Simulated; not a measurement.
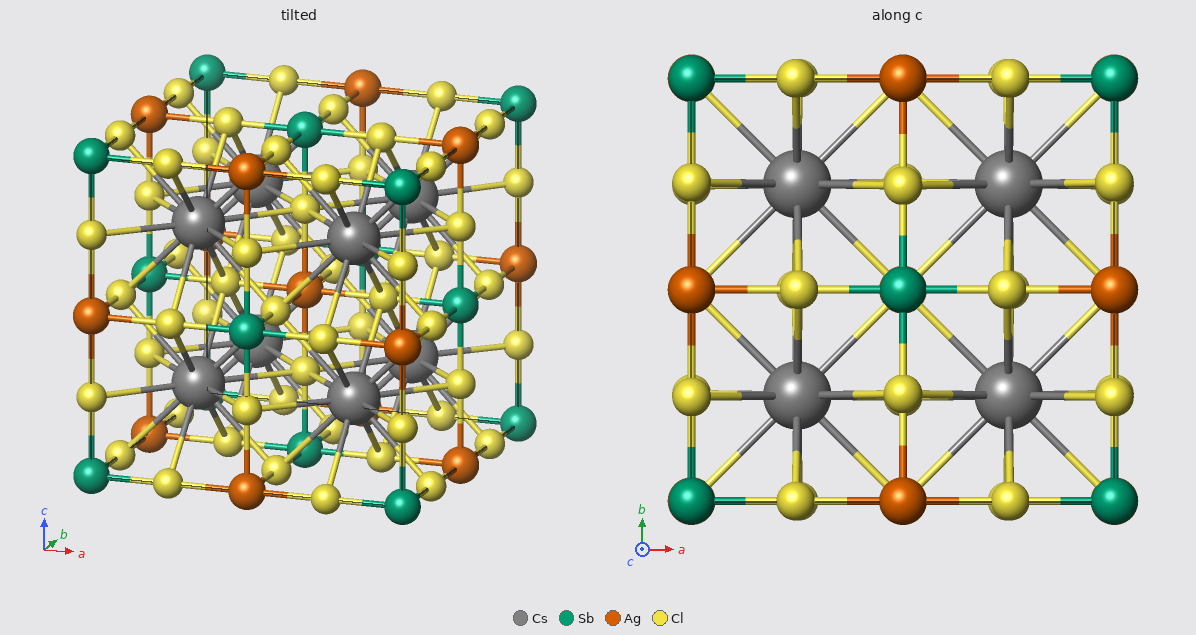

Crystal structure, ball-and-stick style, seen slightly off an axis and along the c axis. The frame is the conventional unit cell; atoms at its boundary are shown with their periodic copies. Cell: a = 10.57 Å, b = 10.57 Å, c = 10.57 Å, α = 90.00°, β = 90.00°, γ = 90.00°.

About the cell: it is a measured structure from the Crystallography Open Database, scaled to 97.5 % of the listed volume, and it is unrelaxed. A calculation with the program used it as input.

**Describe the crystal.**

Formula: Cs₂AgSbCl₆. Space group: Fm-3m (No. 225). Lattice: face-centred cubic. In terms of structure types, this is double perovskite (elpasolite, K₂NaAlF₆ type). One cell contains 8 Cs, 4 Ag, 4 Sb, 24 Cl, 40 atoms in all. Each Cs has twelve Cl in a cuboctahedral arrangement at about 3.7 Å. The coordination shell of Sb holds six Cl in an octahedral arrangement at about 2.6 Å. Around each Ag lie six Cl in an octahedral arrangement at about 2.7 Å. Each Cl has four Cs, one Sb and one Ag in a distorted octahedral arrangement (about 3.7 Å to Cs, 2.6 Å to Sb, 2.7 Å to Ag). The bonds build a three-dimensional framework.

Method: DFT, PAW plane waves, PBE; plane waves to 420 eV, k-points about 0.26 Å⁻¹ apart, Methfessel-Paxton smearing of 0.022 eV, no spin polarisation.

**What is the band gap, if any?**

A semiconductor at this level, with a gap of 1.26 eV on the k-mesh.

**State the Bader charges by element.**

Cs +0.87 e; Ag +0.60 e; Sb +1.61 e; Cl -0.66 e.

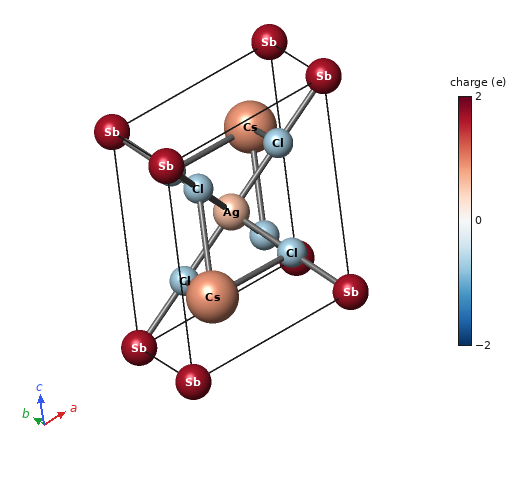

The atoms coloured by those charges. The run's cell of 10 atoms is drawn, so axes and origin can differ from the first picture.

**Is this the optimised geometry for these settings?**

No. The largest force is 0.34 eV/Å, on Cl. The pressure is 2.6 GPa, so the cell would expand.

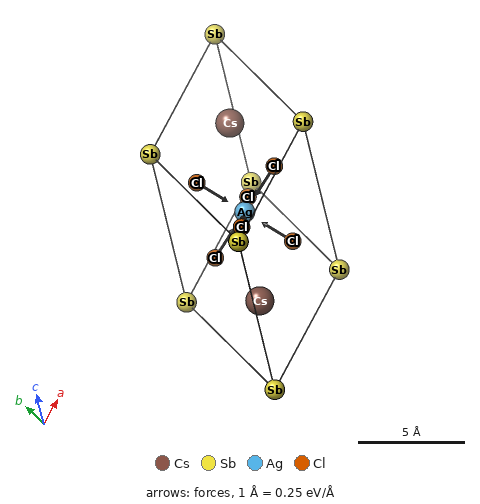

The forces as arrows. The run's cell of 10 atoms is drawn, so axes and origin can differ from the first picture.

Timing: the run behind this (10 atoms in its input) took 60 s on one thread (processor not recorded). The program was a development build.
